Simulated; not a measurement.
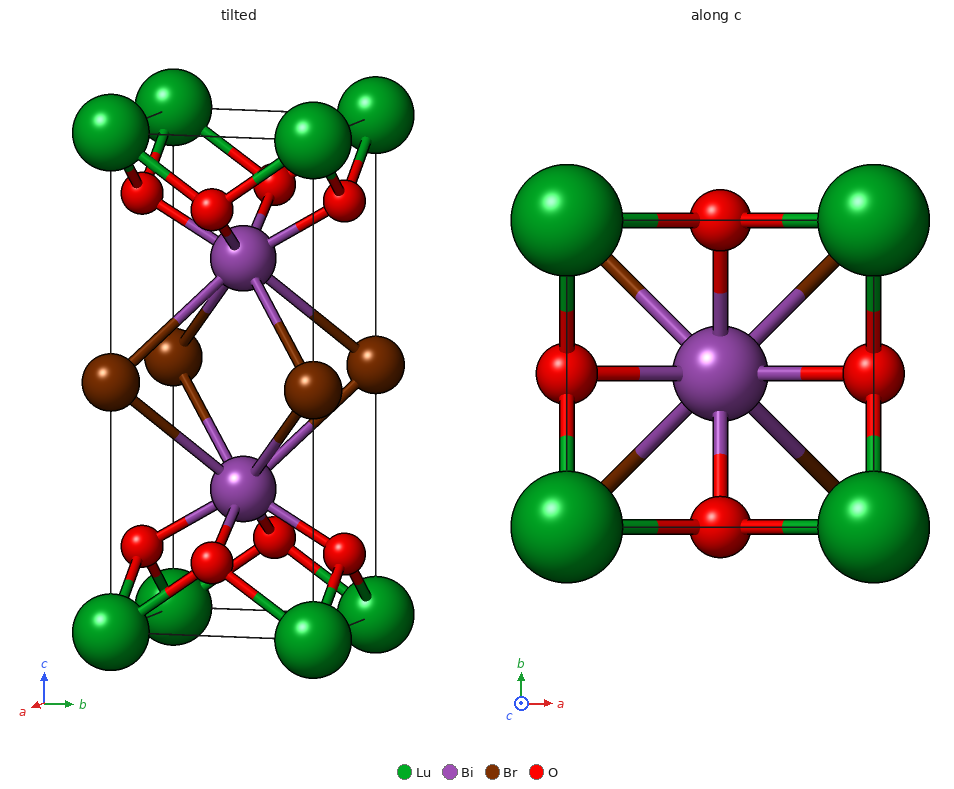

This ball-and-stick model is shown slightly off an axis and along the c axis. The frame is the conventional unit cell; atoms at its boundary are shown with their periodic copies.

LuBi2BrO4, space group P4/mmm (No. 123), a = 3.836 Å, b = 3.836 Å, c = 9.123 Å, α = 90.00°, β = 90.00°, γ = 90.00°. The model was built from a structure as deposited in the Crystallography Open Database. Earlier steps of the study may have refined or changed the cell and positions. It was run through an electronic-structure code as a DFT input.

This one geometry was computed with an electronic-structure code (DFT, plane waves, PAW) at five levels of theory: PBE, HSE06, PBE with spin-orbit coupling, r2SCAN and PBE0.

Which level gives the highest pressure at this volume, and what does that say about its equilibrium volume?

Highest: PBE (5.0 GPa) and PBE with spin-orbit coupling (5.1 GPa), which points to the largest equilibrium volume. Lowest, with the smallest volume: HSE06 (0.8 GPa) and PBE0 (0.8 GPa). Levels within 0.5 GPa of each other can't be told apart.

How does the band gap change with the level of theory?

PBE with spin-orbit coupling: a gap of 1.22 eV, indirect; PBE: a gap of 1.41 eV, indirect; r2SCAN: a gap of 1.85 eV, indirect; HSE06: a gap of 2.33 eV, indirect; PBE0: a gap of 3.00 eV, indirect.

Collect the results in a table.

| level | cutoff (eV) | k-mesh of the run's cell | gap (eV) | pressure (GPa) |
| --- | --- | --- | --- | --- |
| PBE | 420 | 6×6×4 | 1.41 | 5.0 |
| HSE06 | 420 | 4×4×2 | 2.33 | 0.8 |
| PBE with spin-orbit coupling | 420 | 6×6×4 | 1.22 | 5.1 |
| r2SCAN | 500 | 6×6×4 | 1.85 | 1.4 |
| PBE0 | 420 | 4×4×2 | 3.00 | 0.8 |

Gaps are taken on the k-mesh, the band path or extra points of each run.

Run times: 5 timed runs behind this (inputs of 8 atoms) took 10 to 74 s of wall time each (median 25 s), on 2 threads of AMD EPYC 7R13 (Zen 3), plus one NVIDIA H100 GPU for 3 of the runs. Of these: PBE band structure, 10 s on 2 threads; r2SCAN single point, 12 s on 2 threads; HSE06 single point, 70 s on one NVIDIA H100 GPU, with 2 threads; PBE0 single point, 74 s on one NVIDIA H100 GPU, with 2 threads. This isn't a like-for-like benchmark. The hosts were shared, and the program was a development build.
